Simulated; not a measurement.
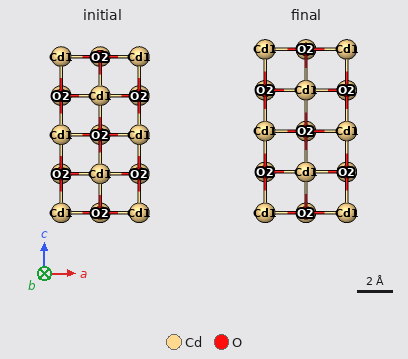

The structure of solid CdO (a generated structure, set up in Fm-3m) (coarse preliminary run) before (left) and after (right) a relaxation, at one scale.

A ball-and-stick model of the conventional cell (4 times the calculation's cell), repeated 1 × 1 × 2 with one cell outlined, seen along the b axis. Lengths and directions refer to the drawn axes.

Case: Ni → Cd on all its sites, cell and atoms relaxed.

The calculation used an electronic-structure code, DFT r2SCAN, scalar-relativistic, plane waves, PAW.

The input:
```yaml
crystal:
  lattice:
    - [0.0, 2.25167567, 2.25167567]
    - [2.25167567, 0.0, 2.25167567]
    - [2.25167567, 2.25167567, 0.0]
  atoms:
    - { symbol: Cd, position: [0.0, 0.0, 0.0] }
    - { symbol: O, position: [0.5, 0.5, 0.5] }
basis:
  ecutwfc: 500
kpoints:
  mp_grid: { grid: [8, 8, 8] }
hamiltonian:
  xc: r2scan
scf:
  occupations: { method: gaussian, width: 0.1 }
output:
  forces: true
  stress: true
  eigenvalues: true
relax:
  adjacent_minimum: "off"
  f_tol: 0.05
  max_steps: 60
  cell: { stress_tol: 0.5 }
```

Command:
```bash
dft run input.yaml --threads 1 --pin off --max-ram 2560MiB --backend cpu --events-out ev --progress --plain --runs-dir out
```

### Summarise the run.

The energy falls by 0.237 eV per cell of the calculation in 2 accepted moves (3 points after the start). All forces vanish by symmetry, so only the cell relaxes. Pressure: 26.76 GPa at the start and −0.12 GPa at the end. At 1 point the geometry stayed and the basis and grid were re-selected for the new cell (energy shift of 3.4 meV per cell of the calculation at most each time). No atom moves by more than 0.005 Å relative to the cell. Cell: a = b = c 4.503 → 4.707 Å (+4.5 %). Volume +14.2 %. Among the contacts that change: Cd1–O2 2.252 → 2.354 Å. The space group stays Fm-3m (No. 225).

Run time: the r2SCAN cell relaxation behind this (2 atoms in its input) took 7.7 s (wall time) on one thread of Arm Neoverse V2, with a peak memory of 0.34 GiB. The host was shared with other jobs. The program was a development build.
